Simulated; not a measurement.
**TiAl2: densities and their changes**

Space group I4_1/amd. The cell comes from a database of computed structures, not from a measurement.

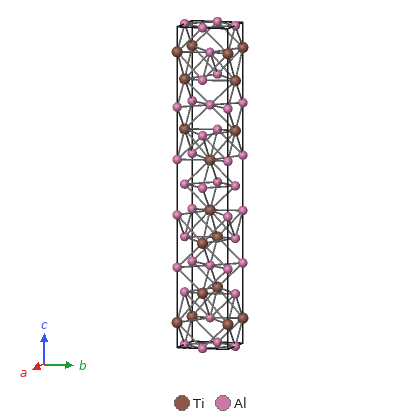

The conventional cell.

The calculation's input:

```
crystal:
  lattice:
    - [0.0, -3.948709673, 0.0]
    - [3.948709673, 0.0, 0.0]
    - [-1.9743548365, 1.9743548365, 12.0765160558]
  atoms:
    - { symbol: Ti, position: [0.67200248, 0.17200248, 0.34400496] }
    - { symbol: Ti, position: [0.92200248, 0.92200248, 0.84400496] }
    - { symbol: Ti, position: [0.82799752, 0.32799752, 0.65599504] }
    - { symbol: Ti, position: [0.07799752, 0.07799752, 0.15599504] }
    - { symbol: Al, position: [0.41361949, 0.41361949, 0.82723898] }
    - { symbol: Al, position: [0.25003366, 0.25003366, 0.50006732] }
    - { symbol: Al, position: [0.74996634, 0.74996634, 0.49993268] }
    - { symbol: Al, position: [0.33638051, 0.83638051, 0.67276102] }
    - { symbol: Al, position: [0.16361949, 0.66361949, 0.32723898] }
    - { symbol: Al, position: [0.49996634, 0.99996634, 0.99993268] }
    - { symbol: Al, position: [3.366e-05, 0.50003366, 6.732e-05] }
    - { symbol: Al, position: [0.58638051, 0.58638051, 0.17276102] }
basis:
  ecutwfc: 500
  fft_grid_basis: typed
kpoints:
  mp_grid: { grid: [10, 10, 10] }
hamiltonian:
  xc: pbe
scf:
  occupations: { method: gaussian, width: 0.05 }
output:
  forces: true
  stress: true
  eigenvalues: true
  bader: true
  write_density: true
  volumetric_format: npy
  elf: true
```

Launched as:

```sh
dft run input.yaml --threads 2 --pin off --max-ram 4096MiB --backend cpu --events-out ev --progress --plain --runs-dir out
```

The picture shows the conventional cell (a = 3.95 Å, b = 3.95 Å, c = 24.15 Å, α = 90.00°, β = 90.00°, γ = 90.00°).

All numbers below come from DFT PBE, scalar-relativistic, plane waves, PAW.

Core electrons are frozen (PAW), so the maps are meaningful between the atoms, not at the nuclei.

Part 1: Bonding charge

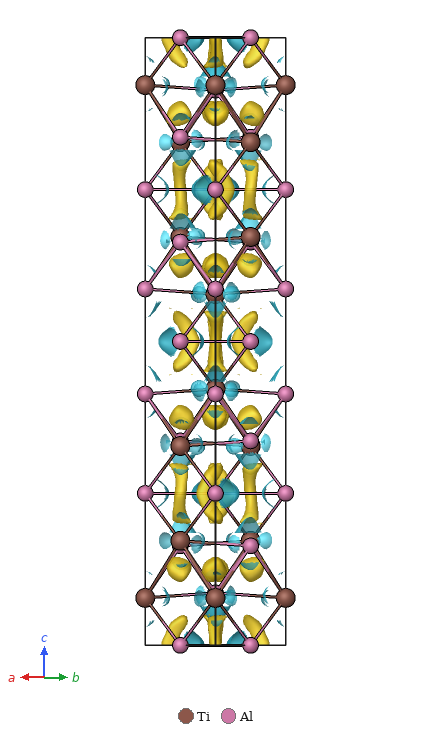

Deformation density (self-consistent density less superposed neutral spherical atoms): yellow surfaces at +0.03 and cyan ones at −0.03 e/Å³, in the conventional cell seen along [110] (the regions close to the nuclei are left out). Cores are masked to 1.0 Å (Ti) and 0.8 Å (Al).

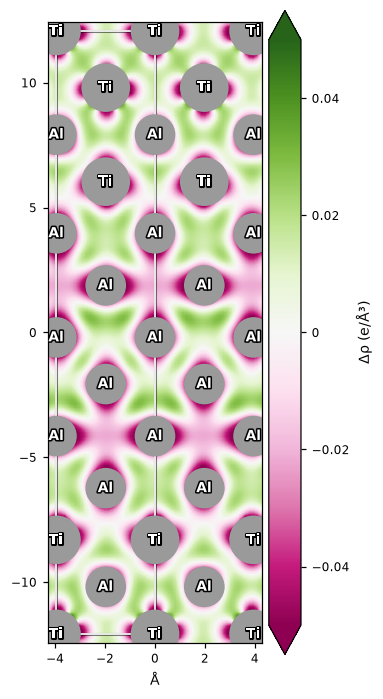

Also shown: a map on the (100) plane of the conventional cell, with grey discs over the atomic cores.

> Where does charge go when the atoms form this crystal?

Al–Al (2.72 Å): Δρ is +0.02 e/Å³ at the midpoint.
- Al–Ti (2.73 Å): Δρ is +0.007 e/Å³ at the midpoint.
- Ti–Ti (3.01 Å): Δρ is +0.02 e/Å³ at the midpoint.
- Over the whole cell, outside the masked cores, the largest gain, 0.04 e/Å³, lies 1.6 Å from an aluminium nucleus and 1.7 Å from a titanium one, and the largest loss lies at the edge of the masked cores of Ti and Al.
- The rearranged charge, half the integral of |Δρ|, is about 0.16 e an atom.

Part 2: States by energy

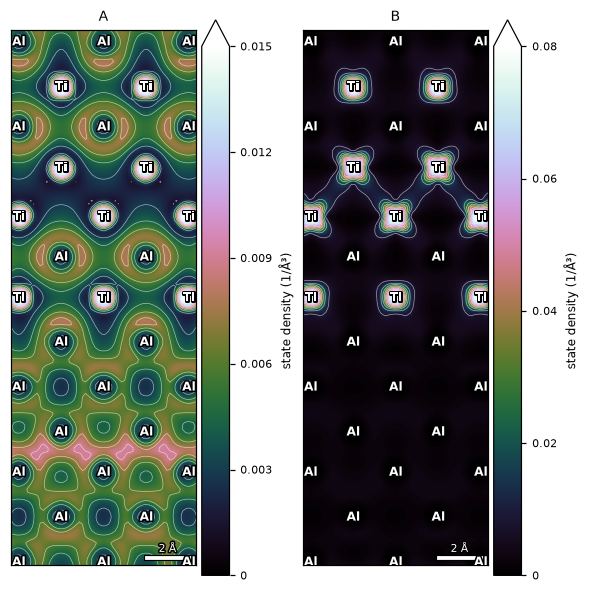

TiAl2: densities of the states in two energy windows, on the (010) plane of the conventional cell.

> Match the panels to the energy ranges (zero at the Fermi level): −6.8 to −3.4 eV and −1.2 to 0.0 eV.

Panel A: −6.8 to −3.4 eV, the middle third of the occupied valence band, mainly Al 3p (50 %), Al 3s (30 %) and Ti 3d (15 %).
Panel B: −1.2 to 0.0 eV, the filled states just under the Fermi level, mainly Ti 3d (65 %) and Al 3p (30 %).
The characters are Löwdin shares on a minimal set of atomic orbitals. At the bottom of an sp band the diffuse p orbitals of such a set take a share of s-like charge between the atoms, so the p share there is overstated.

Part 3: Change of volume

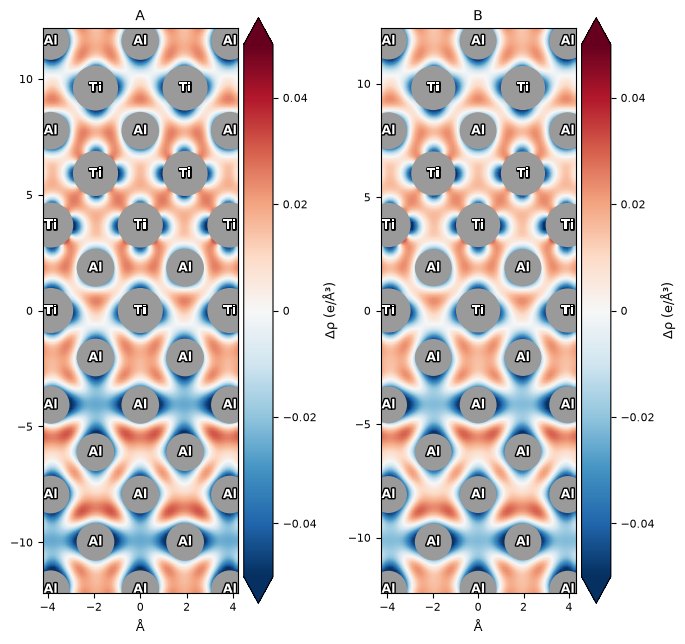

TiAl2: deformation density on the (010) plane of the conventional cell at two volumes, with the same fractional coordinates and one colour scale. Grey discs cover the cores. Panel A has 94 % of the volume of panel B.

> How do bonds, bonding charge and pressure respond to this change of volume?

From B to A, Al–Al goes from 2.72 to 2.66 Å, and Δρ at its midpoint stays at +0.02 e/Å³.
- From B to A, Al–Ti goes from 2.73 to 2.67 Å, and Δρ at its midpoint stays at +0.007 e/Å³.
- The pressure is 2 GPa in B and 10 GPa in A.
- The rearranged charge is 0.16 e an atom in B and 0.16 e in A.

Part 4: Moving an atom

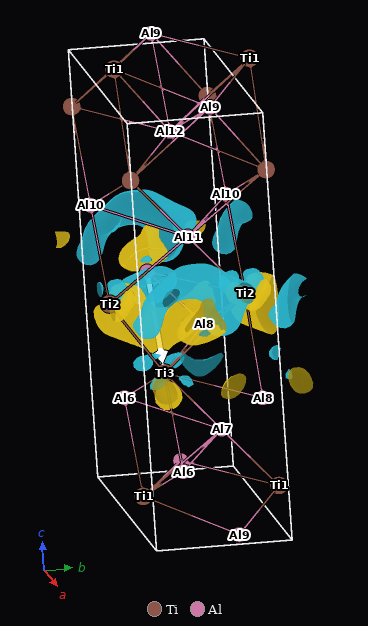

Al5 was moved by 0.10 Å roughly along [2 0 −1] in the axes of the cell drawn (arrow, not to scale). Change of the density less the rigid motion of the neutral atom's own density: yellow surfaces at +0.003 and cyan ones at −0.003 e/Å³, in the cell of the calculation (origin moved) seen at an oblique angle.

> How do the electrons respond beyond following the atom?

About 0.06 e is rearranged in the cell. Outside the cores the largest gain, 0.009 e/Å³, lies 1.1 Å from a titanium nucleus and 1.6 Å from an aluminium one, and the largest loss, 0.006 e/Å³, lies 1.1 Å from an aluminium nucleus.

> How much does the computed force on the atom change?

The force on it changes by 0.73 eV/Å along the move, against it: a stiffness of about 7.3 eV/Å² for this sublattice shift.

Part 5: Putting it together

The two pressures give a mean stiffness −ΔP/Δln V of about 132 GPa over this range, with the atoms held at their fractional positions.

Run times: 4 timed runs behind this (inputs of 12 atoms) took 27 s to 3.9 min of wall time each, on 2 threads of Intel Xeon Platinum 8375C (Ice Lake). The hosts were shared with other jobs. The program was a development build.
